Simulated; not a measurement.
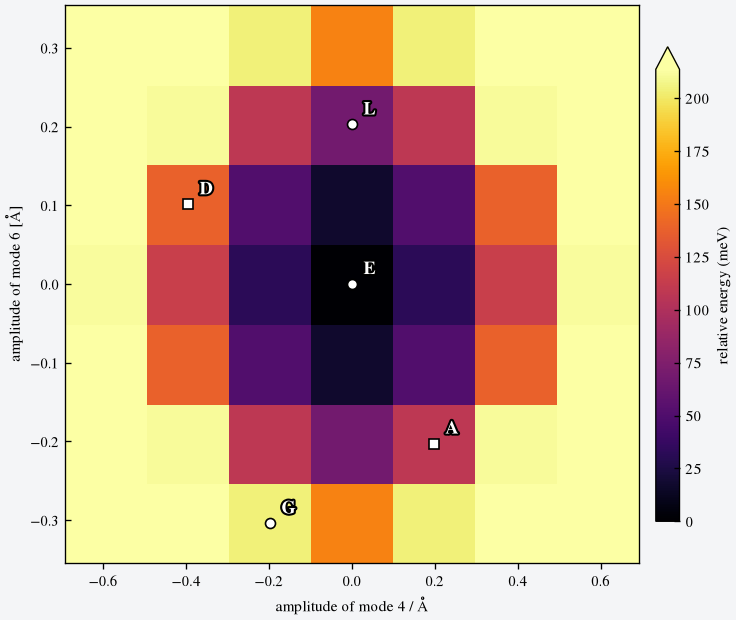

Na (I4/mmm, No. 139; 2 atoms in the cell). The energy is mapped over two normal modes frozen in (zone-centre modes of the 2-atom cell of this scan, which folds in the wave vector (1/2, 1/2, 1/2) of the primitive cell). Coordinates scanned: (1) amplitude of mode 4 (100 cm⁻¹), largest displacement; (2) amplitude of mode 6 (139 cm⁻¹), largest displacement. Nothing is relaxed (the cell and all other modes fixed). The grid has 7 × 7 points; 16 points were computed and 33 follow by symmetry. Points are written as (first, second). All energies are given in meV per cell relative to the lowest grid point. Level of theory: DFT LDA, scalar-relativistic, plane waves, PAW. Settings: cutoff 520 eV, k-mesh 12×12×10 in the order of the run's cell vectors, gaussian smearing 0.15 eV, no spin polarisation.

The picture shows one coloured cell a grid point, one colour for all values above the top of the scale, lettered points.

### Is D the lowest point of the computed grid?

No. D lies 138 meV above the lowest grid point, which is at (0.000 Å, 0.000 Å).

### Rank the lettered points by energy, lowest first.

E (0 meV), L (68 meV), A (108 meV), D (138 meV), G (204 meV).

The run behind this (2 atoms in its input) took 10 min of wall time on one thread of Arm Neoverse N1. Launch command: `dft run input.yaml --threads 1 --pin off --max-ram 2048MiB --backend cpu --events-out ev --progress --plain --runs-dir out`. The host was shared, so the time is rough. The program was a development build.
